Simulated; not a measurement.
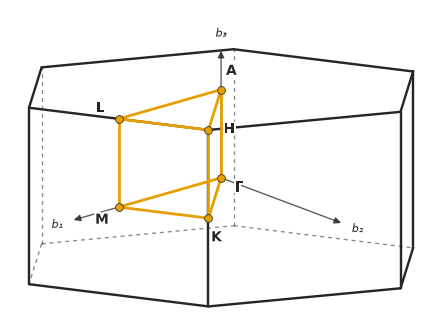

For V, the geometry relaxed with DFT, r2SCAN, plane waves (500 eV) with PAW, scalar-relativistic; the starting structure was generated, so it need not be a known form of this composition: the figure shows the first Brillouin zone with its special points and a band path. The drawing is computed from the coordinates (standard cell, symmetry found to 0.002 Å).

Labels and path follow the convention of Hinuma et al. (2017), as computed by seekpath; the arrows show the directions of the reciprocal primitive vectors b₁, b₂, b₃.

What lattice type do the shape and the labels point to?

A primitive hexagonal lattice (hP; extended symbol hP2). The zone is a hexagonal prism in its combinatorial type: 8 faces (6 with 4 edges, 2 with 6 edges), 18 edges, 12 vertices.

Write the standard path through the labelled points.

Γ–M–K–Γ–A–L–H–A | L–M | H–K

Timing: a run of the r2SCAN relaxation behind this (2 atoms in its input) took 25 s of wall time on 2 threads of Intel Xeon 6975P-C (Granite Rapids), with a peak memory of 0.49 GiB. The host was shared with other jobs. The program was a development build.
